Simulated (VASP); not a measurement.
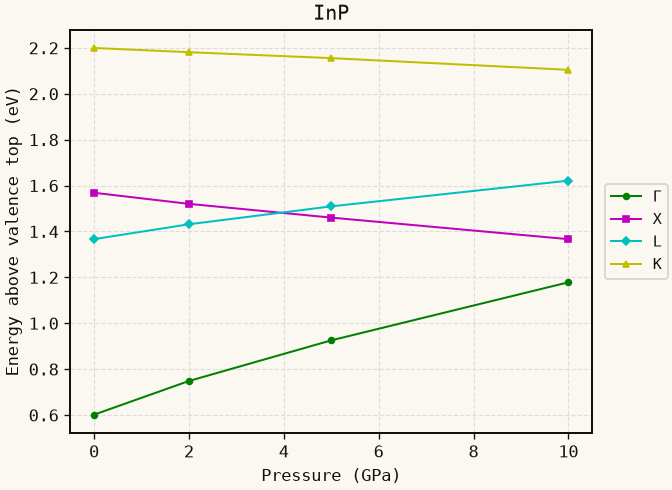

Lowest conduction level at each named k point, counted from the valence-band top at Γ.

System: zincblende InP, space group F-43m, 2 atoms in the primitive cell. Cell and atoms are relaxed at each pressure; at 0 GPa, cubic a = 5.828 Å. VASP 6.6.1; LDA, VASP PAW LDA potentials, release 64 (In_d, P), no spin polarisation, no spin-orbit coupling, 8×8×8 k mesh, 600 eV cutoff, Fermi-Dirac smearing of 0.05 eV.

Question: How does each level move from 0 GPa to 10 GPa?

Answer: Γ rises by 0.58 eV, X falls by 0.20 eV, L rises by 0.25 eV and K falls by 0.10 eV.

Question: Which of these conduction levels is lowest, and does that change?

Answer: The lowest is the one at Γ, over the whole range, so among these points the gap stays direct.

Question: What are the pressure coefficients?

Answer: Straight lines through the points have slopes of +57 at Γ, −20 at X, +25 at L and −10 at K (meV per GPa).

The values:
| pressure | Γ (eV) | X (eV) | L (eV) | K (eV) | volume (Å³/atom) |
| --- | --- | --- | --- | --- | --- |
| 0 GPa | 0.60 | 1.57 | 1.37 | 2.20 | 24.74 |
| 2 GPa | 0.75 | 1.52 | 1.43 | 2.18 | 24.08 |
| 5 GPa | 0.93 | 1.46 | 1.51 | 2.16 | 23.30 |
| 10 GPa | 1.18 | 1.37 | 1.62 | 2.10 | 22.20 |

Spin-orbit coupling is left out, which matters for In. LDA, GGA and most meta-GGA functionals understate gaps.

Time and hardware: 4 timed runs behind this (LDA cell relaxation; inputs of 2 atoms) took 34 to 63 s of wall time each, on one MPI rank of Intel Xeon 6975P-C (Granite Rapids). Launch command: `mpirun -np 1 vasp_std > vasp.out`. The hosts were shared with other jobs.
